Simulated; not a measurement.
**PbS: 6 runs along one coordinate**

System: PbS (2 atoms in the cell).
Method: Kohn-Sham DFT of a periodic cell, LDA, built-in PAW, no spin polarisation.

The 6 runs differ only in the geometry, by an even scaling of the cell at fixed fractional positions. The structure derives from a Materials Project entry.

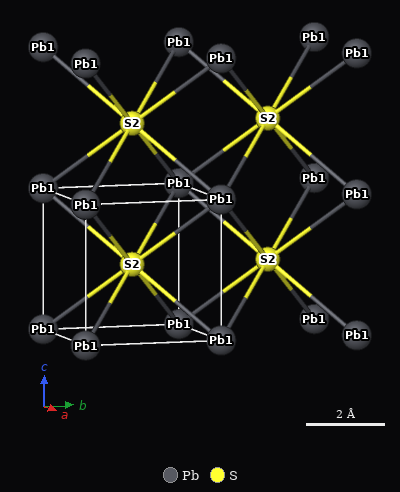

Figure 1. The structure of run 4 (ball-and-stick view of the cell of the calculation, repeated 1 × 2 × 2, seen slightly off an axis; atoms are numbered from 1 in the order of the input).

## Input of run 4
```yaml
crystal:
  lattice:
    - [3.6778561224, 0.0, 0.0]
    - [0.0, 3.6778561224, 0.0]
    - [0.0, 0.0, 3.6778561224]
  atoms:
    - { symbol: Pb, position: [0.0, 0.0, 0.0] }
    - { symbol: S, position: [0.5, 0.5, 0.5] }
hamiltonian:
  xc: lda
  pseudopotentials: { kind: paw }
kpoints:
  mp_grid: { grid: [7, 7, 7] }
scf:
  occupations: { method: fermi_dirac, width: 0.05 }
output:
  forces: true
  stress: true
  eigenvalues: true
```

Command:
```bash
dft run input.yaml --threads 2 --pin off --max-ram 5632MiB --backend cpu --events-out ev --progress --plain --runs-dir out
```

Lattice vectors (Å) and fractional positions of run 4:
```
   3.677856    0.000000    0.000000
   0.000000    3.677856    0.000000
   0.000000    0.000000    3.677856
Pb  0.000000  0.000000  0.000000
S   0.500000  0.500000  0.500000
```

Run 2 differs from it as follows:
```diff
-    - [3.6778561224, 0.0, 0.0]
-    - [0.0, 3.6778561224, 0.0]
-    - [0.0, 0.0, 3.6778561224]
+    - [3.6042791765, 0.0, 0.0]
+    - [0.0, 3.6042791765, 0.0]
+    - [0.0, 0.0, 3.6042791765]
```

## Results, with one run withheld

```tsv
run	volume per atom (Å³)	free energy per atom, from the lowest run given (meV)	pressure (GPa)	gap on the mesh (eV)
1	22.924	0.00	−2.24	0.00
2	23.411	?	?	?
3	23.899	20.67	−4.43	0.00
4	24.874	52.85	−6.08	0.06
5	25.362	72.47	−6.80	0.10
6	25.850	94.17	−7.45	0.13
```

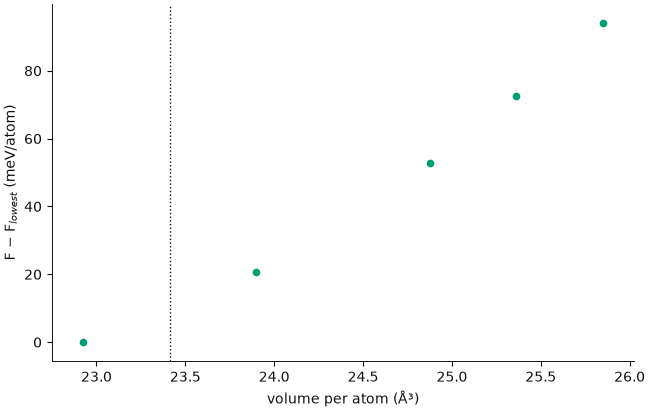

Figure 2. Free energy per atom of the runs given; the dotted line marks run 2.

Estimate the energy of run 2 from the others.

A cubic polynomial in V^(−2/3) (the Birch–Murnaghan form), fitted to the 5 runs given, misses them by at most 0.02 meV per atom. With x = V^(−2/3) − 0.11841 Å⁻², it reads F = 40.767 − 10797 x + 6.1347e+05 x² + 5.7427e+05 x³ (meV per atom). At run 2 it gives 8.72 meV per atom, and the run itself gives 8.68. The slope of the fit gives a pressure −dF/dV of −3.42 GPa there, and the run prints −3.43 GPa. The fit has no minimum inside this range. The gap on the mesh lies between 0.00 eV (run 1) and 0.13 eV (run 6); run 2 has 0.00 eV. These are gaps of this functional on this mesh, which can miss the band edges; they aren't the measured gap.

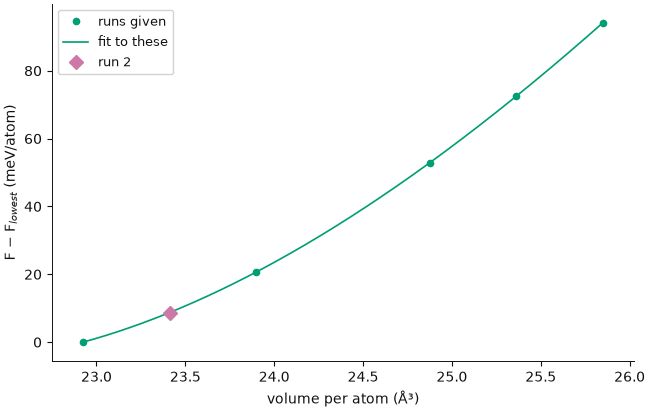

Figure 3. The fit and the withheld run.

## Output, shortened to warnings, some set-up lines, iterations and results (run 2)
```
Basis set: ecut = 420 eV, 925 PW (Γ)
Symmetry: 48 space group operations
k-points: 20 of 343
Initial density: superposition of atomic densities (neutral atoms: chi_scale 0, normalization atom), corrected by the library's trained network
[...]
SCF iter   1: F=—  HF=-12472.517389 eV  |F-HF|=—  |Δ(HF+E_count)|=         —  Δρ=7.17e-3  dr2=3.89e-2  ethr=1.77e-3  ⟨swp⟩=6.3  Hψ=1694  notcnv=0
SCF iter   2: F=—  HF=-12472.506670 eV  |F-HF|=—  |Δ(HF+E_count)|=   1.07e-2  Δρ=3.26e-3  dr2=8.58e-3  ethr=1.94e-4  ⟨swp⟩=1.6  Hψ=459  notcnv=0
SCF iter   3: F=—  HF=-12472.504239 eV  |F-HF|=—  |Δ(HF+E_count)|=   2.43e-3  Δρ=3.09e-4  dr2=2.60e-5  ethr=4.29e-5  ⟨swp⟩=1.6  Hψ=300  notcnv=0
SCF iter   4: F=—  HF=-12472.504248 eV  |F-HF|=—  |Δ(HF+E_count)|=   9.11e-6  Δρ=7.03e-5  dr2=1.34e-6  ethr=1.30e-7  ⟨swp⟩=2.1  Hψ=382  notcnv=0
SCF iter   5: F=-12472.504249 eV  HF=-12472.504249 eV  |F-HF|=1.04e-8  |Δ(HF+E_count)|=   4.83e-7  Δρ=1.45e-5  dr2=8.13e-8  ethr=6.72e-9  ⟨swp⟩=2.5  Hψ=481  notcnv=0
SCF iter   6: F=-12472.504249 eV  HF=-12472.504249 eV  |F-HF|=1.64e-9  |Δ(HF+E_count)|=   1.18e-8  Δρ=2.42e-6  dr2=2.28e-9  ethr=4.06e-10  ⟨swp⟩=3.5  Hψ=1280  notcnv=0
SCF 1 converged in 6 iterations: F = -12472.504249 eV  dr2 = 2.28e-9
SCF converged after 6 iterations
Free energy (F): -12472.504249 eV
Harris-Foulkes:  -12472.504249 eV  (|F-HF|=1.64e-9)
Internal energy: -12472.494909 eV  (E = F + TS)
E sigma→0 (E₀):  -12472.499579 eV
Entropy (-TS):   -0.009340 eV (-4.670 meV/atom)
Fermi energy:    9.095610 eV
--- Per-component energies (eV) ---
  E_band       = -34.261912
  E_kinetic    = 393.818750
  E_local      = -1110.477898  (includes V_loc(G=0)·N_el)
  E_nonlocal   = 383.687056
  E_hartree    = 429.304718
  E_xc         = -315.695460
  E_vxc        = -221.512440  (∫ρ·V_xc dr)
  E_paw        = -10669.173017  (= ΣΔE_a)
  E_vpaw       = -338.388157  (= ΣTr[D̂ρ^β])
  E_aug_tail   = 0.000051  (compensation charges beyond the density's cutoff)
  E_ewald      = -1584.034592
  E_core_change = 0.075484  (= ΣΔE_core)
  E_smearing   = -0.009340  (= −TS)
  E_closure    = 0.000000  (closes the sum)
  Σ components = -12472.504249   (vs F -12472.504249, Δ=0.00e0)
--- Forces (eV/Å), atoms counted from 1 ---
  atom   1  Pb     0.00000000    -0.00000000    -0.00000000
  atom   2  S      0.00000000     0.00000000     0.00000000
  max |Σ_I F_I| component: 3.48e-30 eV/Å
--- Stress (GPa, compression-positive) ---
       -3.425726       0.000000       0.000000
       -0.000000      -3.425726       0.000000
        0.000000       0.000000      -3.425726
  P = ⅓ Tr σ = -3.4257 GPa (-34.257 kbar)
```

Notes: Spin–orbit coupling is left out, which matters for Pb.

Time and hardware: 6 timed runs behind this (LDA single point; inputs of 2 atoms) needed 0.91 to 1.2 s of wall time each (median 1.1 s), on 2 threads of Intel Xeon at 2.7 GHz. The hosts were shared, and the program was a development build.
